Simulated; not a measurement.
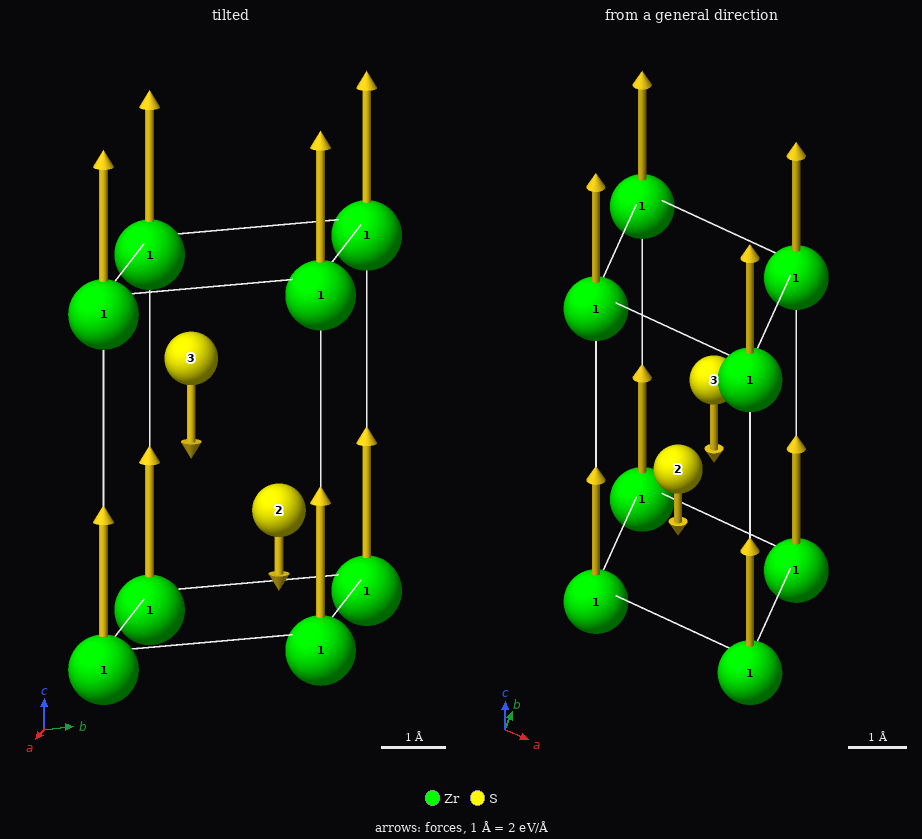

Crystal structure, spheres-only style, seen slightly off an axis and from a general direction. The lines enclose the simulation cell; boundary atoms appear with their images. The arrows are the computed forces on the atoms.

System: ZrS2. Level of theory: DFT PBE+D3(BJ), scalar-relativistic, plane waves, PAW. Settings were plane-wave cutoff 420 eV, k-grid 12×12×6, Gaussian smearing of 0.05 eV, no spin polarisation.

> Judging by the arrows, is the geometry relaxed?

No. The atoms still feel forces of up to about 4.4 eV/Å, far above a usual threshold of 0.01 to 0.03 eV/Å.

> Which atom carries the strongest force?

Zr1, about 4.4 eV/Å.

> Average the force magnitudes by element.

Mean magnitudes: about Zr 4.4 eV/Å, S 2.2 eV/Å.

Provenance: a structure as deposited in the Crystallography Open Database. The cell was then strained or its atoms displaced on purpose. A calculation with the program used it as input.

Timing: the PBE+D3(BJ) single point behind this (3 atoms in its input) took 19 s on one thread of Intel Xeon at 2.5 GHz (Skylake/Cascade Lake), with a peak memory of 0.43 GiB. The host was shared, so the time is rough. The program was a development build.
